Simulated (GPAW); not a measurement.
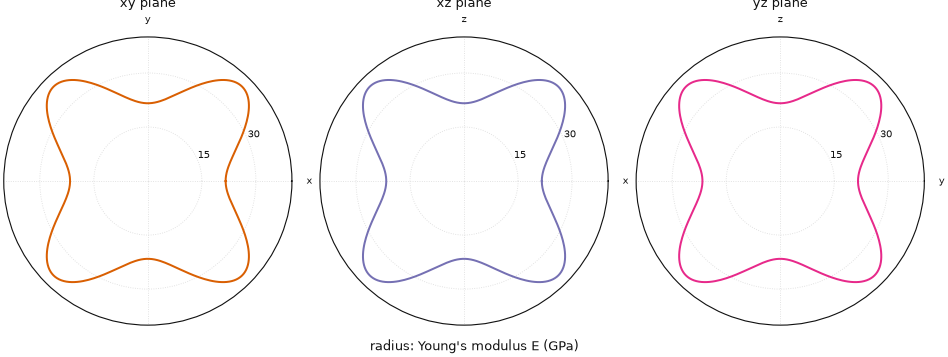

Plotted: Young's modulus as a function of direction in the xy, xz and yz planes.

Calculation (GPAW 26.7.0): PAW DFT in plane waves, on a grid or in atomic orbitals, no spin polarisation; elastic constants in Voigt order on the axes of the given cell. Level: PBE with D3(BJ).

For which of these solids was it computed?
A. C, P6_3/mmc (No. 194), 5.6 Å³/atom
B. KF, Fm-3m (No. 225), 18.9 Å³/atom
C. CdTe, F-43m (No. 216), 34.3 Å³/atom

C, CdTe: E along x, y, z: 21.6, 21.6, 21.6 GPa. The others give: KF, E along x, y, z: 69.5, 69.5, 69.5 GPa; C, E along x, y, z: 1210, 1210, 1330 GPa.

Cost: 3 timed runs behind this (PBE+D3(BJ) elastic-constant) took 4.5 to 7.2 min of wall time each, on one thread of Arm Neoverse V1 or Intel Xeon Platinum 8488C (Sapphire Rapids). Shared hosts.
